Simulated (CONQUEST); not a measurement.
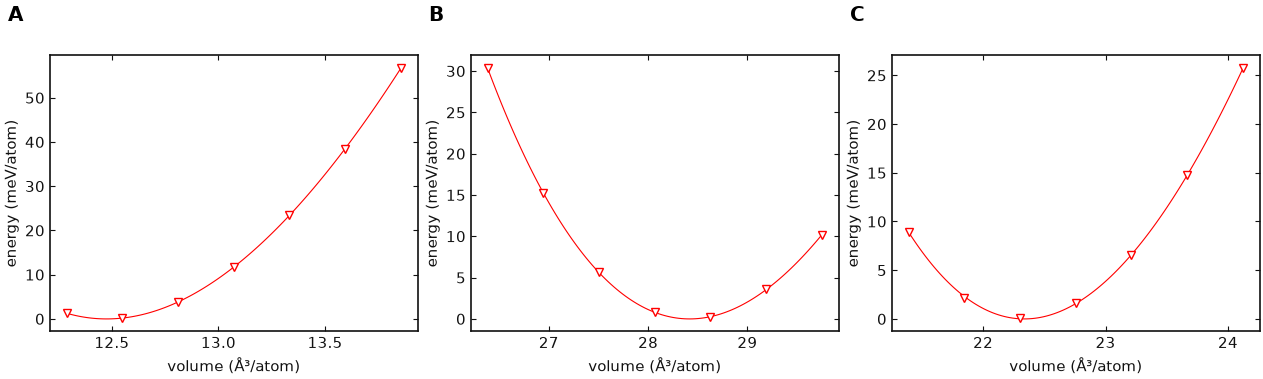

Each panel shows the energy against volume for one of these solids: HfBe₂, P6/mmm (No. 191); HgSe, F-43m (No. 216); ZnSe, F-43m (No. 216).

Calculation (CONQUEST 1.3): DFT in numerical atomic orbitals with pseudopotentials, no spin polarisation; energies at scaled volumes of the given cell, shape and fractions fixed, counted from the fit's minimum, third-order Birch-Murnaghan fit. Level: LDA.

> Match the panels to the solids.

A is HfBe₂ (energy from 0.17 meV/atom to 56.72 meV/atom, V0 12.47 Å³/atom, B0 143 GPa); B is HgSe (energy from 0.23 meV/atom to 30.36 meV/atom, V0 28.42 Å³/atom, B0 57.4 GPa); C is ZnSe (energy from 0.11 meV/atom to 25.75 meV/atom, V0 22.34 Å³/atom, B0 66.1 GPa).

For HfBe₂, limits of the calculation: the atomic fractions, and in a volume scan the shape, are frozen while scaling, which makes layered, chain and framework solids too stiff.

For HgSe, limits of the calculation: spin-orbit coupling left out, heavy elements.

Run times: 3 timed runs behind this (LDA equation of state) took 4.2 to 25 min of wall time each, on one thread of various AMD EPYC and Intel Xeon processors. The hosts were shared with other jobs.
